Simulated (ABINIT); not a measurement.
# TaN (P-6m2) in ABINIT: convergence with nband

Aim: find how far nband must go before the results for TaN settle, at PBEsol. This setting moves, with any that are tied to it; all else stays.

Everything below comes from runs of ABINIT 10.8.3 (patched build). Logs are shortened: lines on timing, memory, paths and dates and some standing lists are left out, and cuts for length are marked. The log counts tension as positive stress, the text compression.

## Step 1: The crystal as given

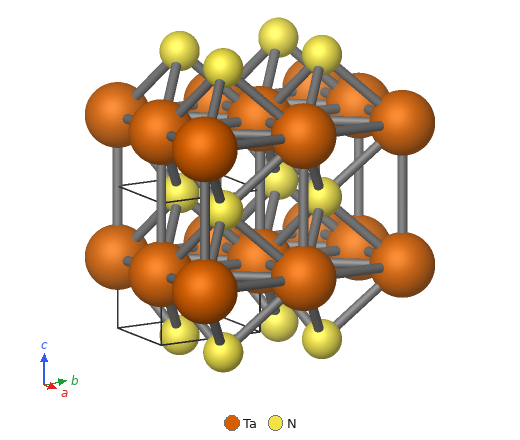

The structure, seen slightly off an axis (tantalum orange, nitrogen yellow).

## Step 2: With nband 17

File run.abi:

```
# Pseudopotentials
pp_dirpath "./"
pseudos "Ta.upf, N.upf"

# Structure
acell 3*1.0
rprim
     5.5520153542     0.0000000000     0.0000000000
    -2.7760076771     4.8081863389     0.0000000000
     0.0000000000     0.0000000000     5.4480804173
ntypat 2
znucl 73 7
natom 2
typat 1 2
xred
     0.0000000000     0.0000000000     0.5000000000
     0.6666666667     0.3333333333     0.0000000000

# Plane-wave basis
ecut 66.0

# k points
kptopt 1
ngkpt 8 8 8
nshiftk 1
shiftk 0.0 0.0 0.0

# Exchange and correlation
ixc -116133

# Bands and occupations
nband 17
occopt 3
tsmear 0.00183747

# SCF cycle
nstep 100
tolvrs 1.0e-10

# Output
iomode 3
prtwf 0
prtden 0
prteig 0
prtebands 0
enunit 1
```

Potentials or basis: PseudoDojo NC SR PBEsol v0.4 stringent.

Run with:

```
$ abinit run.abi > log 2>&1
```

run.abo:

```text
.Version 10.8.3 of ABINIT
 Symmetries : space group P-6 m 2 (#187); Bravais hP (primitive hexag.)
================================================================================
 Values of the parameters that define the memory need of the present run
     intxc =       0    ionmov =       0      iscf =       7    lmnmax =       8
     lnmax =       8     mgfft =      45  mpssoang =       4    mqgrid =    3001
     natom =       2  nloc_mem =       1    nspden =       1   nspinor =       1
    nsppol =       1      nsym =      12    n1xccc =    2501    ntypat =       2
    occopt =       3   xclevel =       2
       mpw =        3752          nfft =       81000          nkpt =          50
================================================================================
================================================================================

--------------------------------------------------------------------------------
------------- Echo of variables that govern the present computation ------------
--------------------------------------------------------------------------------
 -outvars: echo values of preprocessed input variables --------
            acell      1.0000000000E+00  1.0000000000E+00  1.0000000000E+00 Bohr
              amu      1.80947900E+02  1.40067400E+01
             ecut      6.60000000E+01 Hartree
           enunit           1
              ixc     -116133
         kptrlatt        8    0    0      0    8    0      0    0    8
          kptrlen      4.35846433E+01
            natom           2
            nband          17
            ngfft          45      45      40
             nkpt          50
            nstep         100
             nsym          12
           ntypat           2
           occopt           3
           prtden           0
        prtebands           0
           prteig           0
            prtwf           0
            rprim      5.5520153542E+00  0.0000000000E+00  0.0000000000E+00
                      -2.7760076771E+00  4.8081863389E+00  0.0000000000E+00
[... 144 lines left out ...]
 length scales=  1.000000000000  1.000000000000  1.000000000000 bohr
              =  0.529177210544  0.529177210544  0.529177210544 angstroms
 Fermi (or HOMO) energy (eV) =  14.37096   Average Vxc (eV)= -14.49640
 Eigenvalues (   eV  ) for nkpt=  50  k points:
 kpt#   1, nband= 17, wtk=  0.00195, kpt=  0.0000  0.0000  0.0000 (reduced coord)
 -54.13776  -20.43223  -20.17847  -20.17847   -5.72063   -5.72063   -5.71210   -5.70952
  -5.70952   -5.69052   -5.60147   -3.32324    9.78937    9.78937   10.14971   11.43449
  16.55909
 prteigrs : prtvol=0 or 1, do not print more k-points.

--- !EnergyTerms
iteration_state     : {dtset: 1, }
comment             : Components of total free energy in Hartree
kinetic             :  2.14336530359664E+02
hartree             :  9.85074193514906E+01
xc                  : -5.52304520424786E+01
Ewald energy        : -2.23162727127946E+02
psp_core            :  1.14897795518813E+01
local_psp           : -2.62986628826866E+02
non_local_psp       : -1.17524576624998E+02
internal            : -3.34570655359252E+02
'-kT*entropy'       : -2.28693623898801E-05
total_energy        : -3.34570678228614E+02
total_energy_eV     : -9.10413195185865E+03
band_energy         : -8.73203516878898E+00
...

 Cartesian components of stress tensor (hartree/bohr^3)
  sigma(1 1)=  1.80659673E-04  sigma(3 2)=  0.00000000E+00
  sigma(2 2)=  1.80659674E-04  sigma(3 1)=  0.00000000E+00
  sigma(3 3)=  1.87792503E-04  sigma(2 1)=  0.00000000E+00

-Cartesian components of stress tensor (GPa)         [Pressure= -5.3851E+00 GPa]
- sigma(1 1)=  5.31519109E+00  sigma(3 2)=  0.00000000E+00
- sigma(2 2)=  5.31519112E+00  sigma(3 1)=  0.00000000E+00
- sigma(3 3)=  5.52504620E+00  sigma(2 1)=  0.00000000E+00

== END DATASET(S) ==============================================================
================================================================================

 -outvars: echo values of variables after computation  --------
            acell      1.0000000000E+00  1.0000000000E+00  1.0000000000E+00 Bohr
           etotal     -3.3457067823E+02
            fcart     -3.8798815225E-28 -2.2400506414E-28 -0.0000000000E+00
                       3.8798815225E-28  2.2400506414E-28 -0.0000000000E+00
            rprim      5.5520153542E+00  0.0000000000E+00  0.0000000000E+00
                      -2.7760076771E+00  4.8081863389E+00  0.0000000000E+00
                       0.0000000000E+00  0.0000000000E+00  5.4480804173E+00
           strten      1.8065967304E-04  1.8065967431E-04  1.8779250342E-04
                       0.0000000000E+00  0.0000000000E+00  0.0000000000E+00
           xangst      0.0000000000E+00  0.0000000000E+00  1.4414999990E+00
                       1.4689999990E+00  8.4812754486E-01  0.0000000000E+00
             xred      0.0000000000E+00  0.0000000000E+00  5.0000000000E-01
                       6.6666666667E-01  3.3333333333E-01  0.0000000000E+00
 Calculation completed.
```

Run time: 2.5 min. Hardware: 1 thread of Arm Neoverse V2, shared host; peak memory 0.12 GiB.

What came out:

- Free energy: -9104.1320 eV
- Pressure: -5.4 GPa
- Band gap on the k mesh: none (metal or under the smearing width)
- Valence electrons inside the program's atomic spheres: Ta 23.20; N 5.26

## Step 3: With nband 18

Changes to run.abi since step 2:

```diff
@@ -31,3 +31,3 @@
 # Bands and occupations
-nband 17
+nband 18
 occopt 3
```

Potentials or basis: PseudoDojo NC SR PBEsol v0.4 stringent.

Run with:

```
$ abinit run.abi > log 2>&1
```

It took 2.6 min on 1 thread of Arm Neoverse V2, shared host; peak memory 0.12 GiB.

It converged, with:

| Property | Result |
| --- | --- |
| Free energy | -9104.1320 eV |
| Pressure | -5.4 GPa |
| Band gap on the k mesh | none (metal or under the smearing width) |
| Valence electrons inside the program's atomic spheres | Ta 23.20; N 5.26 |

## Step 4: With nband 19

Changes to run.abi since step 3:

```diff
@@ -31,3 +31,3 @@
 # Bands and occupations
-nband 18
+nband 19
 occopt 3
```

Run with:

```
$ abinit run.abi > log 2>&1
```

Wall time 2.6 min (1 thread of Arm Neoverse V2, shared host); peak memory 0.13 GiB.

Results (log left out):

| Property | Result |
| --- | --- |
| Free energy | -9104.1320 eV |
| Pressure | -5.4 GPa |
| Band gap on the k mesh | none (metal or under the smearing width) |
| Valence electrons inside the program's atomic spheres | Ta 23.20; N 5.26 |

## Step 5: With nband 20

Changes to run.abi since step 4:

```diff
@@ -31,3 +31,3 @@
 # Bands and occupations
-nband 19
+nband 20
 occopt 3
```

Run with:

```
$ abinit run.abi > log 2>&1
```

It took 2.7 min on 1 thread of Arm Neoverse V2, shared host; peak memory 0.13 GiB.

It converged, with:

| Property | Result |
| --- | --- |
| Free energy | -9104.1320 eV |
| Pressure | -5.4 GPa |
| Band gap on the k mesh | none (metal or under the smearing width) |
| Valence electrons inside the program's atomic spheres | Ta 23.20; N 5.26 |

## Step 6: With nband 21

Changes to run.abi since step 5:

```diff
@@ -31,3 +31,3 @@
 # Bands and occupations
-nband 20
+nband 21
 occopt 3
```

Potentials or basis: PseudoDojo NC SR PBEsol v0.4 stringent.

Run with:

```
$ abinit run.abi > log 2>&1
```

Run time: 2.8 min. Hardware: 1 thread of Arm Neoverse V2, shared host; peak memory 0.13 GiB.

The run converged. Its results:

| Property | Result |
| --- | --- |
| Free energy | -9104.1320 eV |
| Pressure | -5.4 GPa |
| Band gap on the k mesh | none (metal or under the smearing width) |
| Valence electrons inside the program's atomic spheres | Ta 23.20; N 5.26 |

## Step 7: With nband 24

Changes to run.abi since step 6:

```diff
@@ -31,3 +31,3 @@
 # Bands and occupations
-nband 21
+nband 24
 occopt 3
```

Run with:

```
$ abinit run.abi > log 2>&1
```

Wall time 3.1 min (1 thread of Arm Neoverse V2, shared host); peak memory 0.14 GiB.

Results (log left out):

```yaml
Free_energy: -9104.1320 eV
Pressure: -5.4 GPa
Band_gap_on_the_k_mesh: none (metal or under the smearing width)
Valence_electrons_inside_the_program's_atomic_spheres: Ta 23.20; N 5.26
```

## Step 8: With nband 30

Changes to run.abi since step 7:

```diff
@@ -31,3 +31,3 @@
 # Bands and occupations
-nband 24
+nband 30
 occopt 3
```

Run with:

```
$ abinit run.abi > log 2>&1
```

Wall time 3.2 min (1 thread of Arm Neoverse V2, shared host); peak memory 0.16 GiB.

Results (log left out):

* Free energy: -9104.1320 eV
* Pressure: -5.4 GPa
* Band gap on the k mesh: none (metal or under the smearing width)
* Valence electrons inside the program's atomic spheres: Ta 23.20; N 5.26

## Step 9: Summary

```csv
nband,"energy less the tightest run, at zero smearing (meV/atom)",SCF cycles,CPU time (s),peak memory (GiB)
17,0.00,19,150,0.12
18,0.00,18,150,0.12
19,0.00,16,150,0.13
20,0.00,15,160,0.13
21,0.00,15,170,0.13
24,0.00,14,190,0.14
30,0.00,12,190,0.16
```

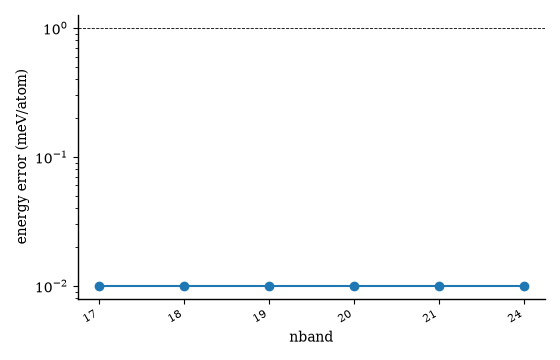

Size of the energy error against the tightest run, which is left out; errors under 0.01 meV/atom are drawn at 0.01, and the dashed line marks 1 meV/atom.

Against the tightest run, the energy stays within 1 meV/atom from 17 on. The tightest run that finished is the yardstick and may itself not be fully converged.
